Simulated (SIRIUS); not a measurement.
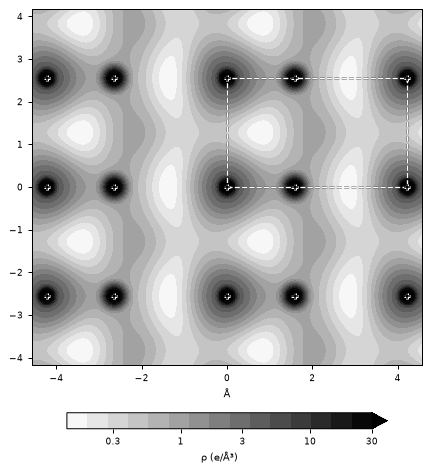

The total electron density on a plane through atoms (crosses mark nuclei in the plane).

Theory: Kohn-Sham DFT of a periodic cell, PBEsol, all-electron FP-LAPW in SIRIUS 7.12.0.

Candidates:
A. BN, a = 2.55 Å, b = 2.55 Å, c = 4.23 Å, α = 90.00°, β = 90.00°, γ = 120.00°. Space group P6₃mc; a cell that goes back to a database of computed crystals (as listed there, or changed since), not necessarily the ambient phase.
B. Tc, a = 2.74 Å, b = 2.74 Å, c = 8.77 Å, α = 90.00°, β = 90.00°, γ = 120.00°. Space group P6₃/mmc; a cell that goes back to a database of computed crystals (as listed there, or changed since), not necessarily the ambient phase.
C. Al₃Cu₂, a = 4.09 Å, b = 4.09 Å, c = 4.99 Å, α = 90.00°, β = 90.00°, γ = 120.00°. Space group P1; a cell that goes back to a database of computed crystals (as listed there, or changed since), not necessarily the ambient phase; not relaxed (largest force 0.6 eV/Å).

Question: Which candidate gave the map?

Answer: Candidate A: BN on the (11̄0) plane of the conventional cell, which holds N and B. B–N (1.58 Å): ρ is about 1.4 e/Å³ halfway.

Timing: 3 timed runs behind this (PBEsol single point; inputs of 4 to 5 atoms) took 2 to 25 min of wall time each, on one thread of Arm Neoverse V2 or Intel Xeon Platinum 8488C (Sapphire Rapids). The hosts were shared with other jobs, which can slow a run.
